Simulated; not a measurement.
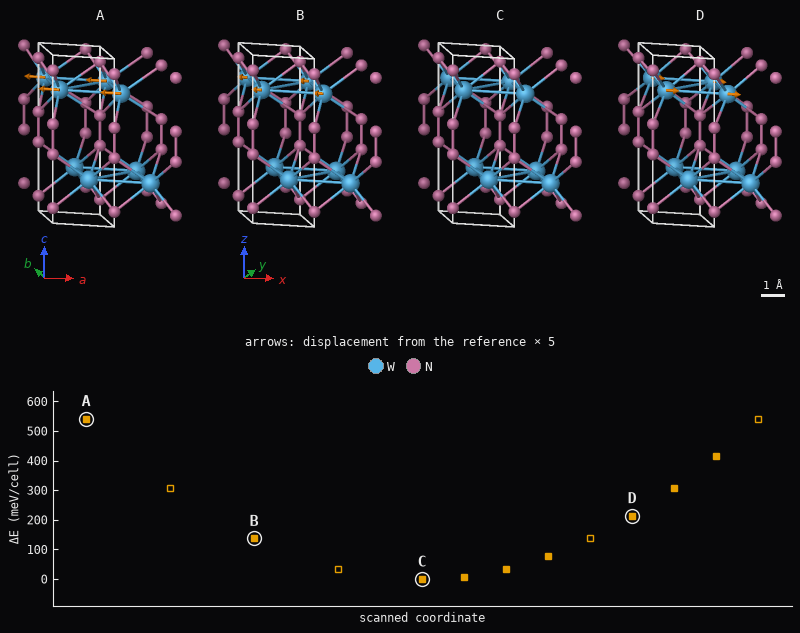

Frames of a one-coordinate scan of a crystal of WN₂ (P6_3/mmc). Hollow markers are points alike by symmetry, not computed again. Style: ball-and-stick. Shown: the cell of the calculation, repeated 2 × 2 × 1 with one cell outlined, slightly off an axis. Orange arrows: displacements from the reference.

Method: DFT PBEsol, scalar-relativistic, plane waves, PAW. Settings: plane-wave cutoff 420 eV; k-point mesh 12 × 12 × 4; occupations gaussian; smearing width 0.05 eV; no spin polarisation. Energies (free energies at the smearing named) are counted from the relaxed crystal.

Question: What is being scanned?

Answer: A W atom (one in each cell of 6 atoms) is moved along Cartesian [1 0 0], all else fixed. In the frames the displacement is −0.20 Å (A), −0.10 Å (B), 0.00 Å (C), 0.125 Å (D). Of the computed points the lowest is at the displacement 0.00 Å, 0 meV/cell. At the ends of the scan the energy is 542 meV/cell (−0.20 Å) and 542 meV/cell (0.20 Å). A fit over the points gives a curvature at zero of about 28 eV/Å². The well is symmetric. The distortion takes the space group from P6_3/mmc to Pm.

Time and hardware: 9 of the runs behind this (PBEsol single point; inputs of 6 atoms) needed 4.4 to 38 s of wall time each (median 24 s), on one thread of Intel Xeon Platinum 8375C (Ice Lake). The hosts were shared with other jobs. The program was a development build.
